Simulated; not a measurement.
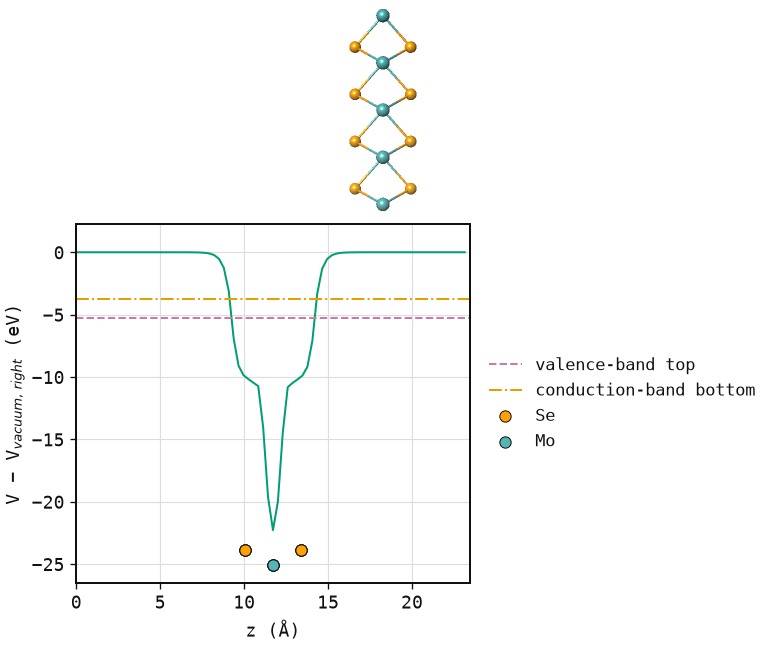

Plane-averaged electrostatic potential energy of an electron across the slab; circles at the bottom mark the heights of the atoms. The structure is drawn too.

This input was run:

```
crystal:
  lattice:
    - [6.5653716393, 0.0, 0.0]
    - [-3.2826858196, 5.6857786249, 0.0]
    - [0.0, 0.0, 23.4293934548]
  atoms:
    - { symbol: Se, position: [0.6666666667, 0.3333333333, 0.3414514343] }
    - { symbol: Se, position: [0.6666666667, 0.8333333333, 0.3414514343] }
    - { symbol: Se, position: [0.1666666667, 0.3333333333, 0.3414514343] }
    - { symbol: Se, position: [0.1666666667, 0.8333333333, 0.3414514343] }
    - { symbol: Mo, position: [0.4996446796, 0.5001013472, 0.4128167803] }
    - { symbol: Mo, position: [0.4996866961, -0.000506774, 0.4129618209] }
    - { symbol: Mo, position: [0.000742954, 0.5005723084, 0.4129756904] }
    - { symbol: Mo, position: [-2.3186e-06, -8.31849e-05, 0.4129993603] }
    - { symbol: Se, position: [0.6667557612, 0.3337888883, 0.48392678] }
    - { symbol: Se, position: [0.6663645011, 0.8327480156, 0.4844442825] }
    - { symbol: Se, position: [0.1668314114, 0.3332772766, 0.4845499682] }
    - { symbol: Se, position: [0.1669660345, 0.8337455514, 0.4846473342] }
basis:
  ecutwfc: 420
kpoints:
  mp_grid: { grid: [3, 3, 1] }
hamiltonian:
  xc: pbe
  dispersion: d3bj
scf:
  occupations: { method: gaussian, width: 0.05 }
output:
  forces: true
  eigenvalues: true
  write_density: true
  volumetric_format: npy
efield:
  axis: 3
  dipole_correction: true
  ramp_width: 0.04
```

Run as:
```bash
dft run input.yaml --threads 4 --pin off --max-ram 10240MiB --backend cpu --events-out ev --progress --plain --runs-dir out
```

What are the ionisation potential and the electron affinity of the slab?

From the vacuum level at the right face the ionisation potential is 5.28 eV and the electron affinity 3.73 eV; the left face gives the same. The slab's gap, their difference before rounding, is 1.55 eV. The two vacuum levels agree, so the slab has no net dipole along its normal.

How thick are slab and vacuum?

The outermost atoms are 3.4 Å apart, which leaves 20.1 Å of vacuum in a cell 23.4 Å high.

The PBE+D3(BJ) single point behind this (12 atoms in its input) took 11 s of wall time on 4 threads of Intel Xeon 6975P-C (Granite Rapids), with a peak memory of 2.1 GiB. The host was shared, so the time is rough. The program was a development build.
